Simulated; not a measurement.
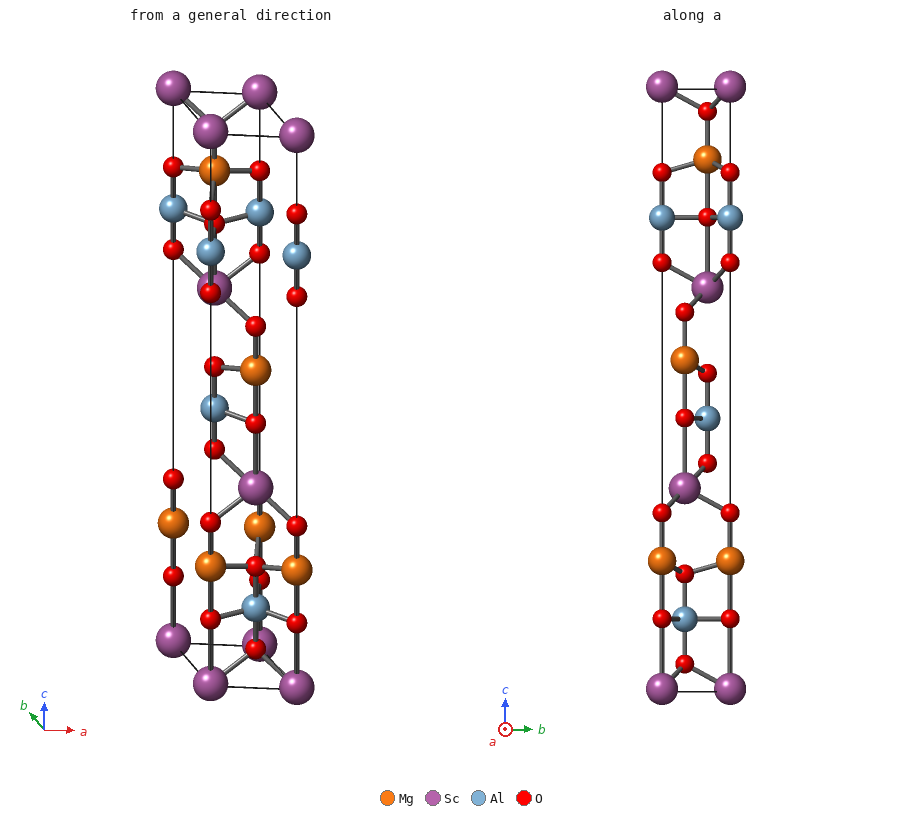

Crystal structure, ball-and-stick style, seen from a general direction and along the a axis. Thin lines show the conventional unit cell, with boundary atoms drawn in all their periodic places.

Cell dimensions are a = 3.240 Å, b = 3.240 Å, c = 24.819 Å, α = 90.00°, β = 90.00°, γ = 120.00°.

What ratio of elements does the structure have?

MgScAlO4. The cell holds 3 Mg, 3 Sc, 3 Al, 12 O, counting shared atoms by their share.

What kind of lattice is this?

Rhombohedral (trigonal R) lattice; the crystal system is trigonal.

What is Al bonded to?

Five O in a trigonal bipyramidal arrangement at about 1.8 Å.

Which atoms are bonded to Mg?

Each Mg has five O at about 1.9 to 2.4 Å.

How do the bonded atoms link up through the crystal?

The bonds build a three-dimensional framework.

The initial geometry was a structure listed in the Materials Project. Earlier steps of the study, as a rule a relaxation of our own, may have changed the cell and positions, so they can lie some per cent off the listed ones. It went into a calculation with the program.

A run of the calculation behind this (7 atoms in its input, 2 SCF iterations) took 49 s (wall time) on 2 threads of Arm Neoverse V2, with a peak memory of 0.74 GiB. The host was shared, so the time is rough. The program was a development build.
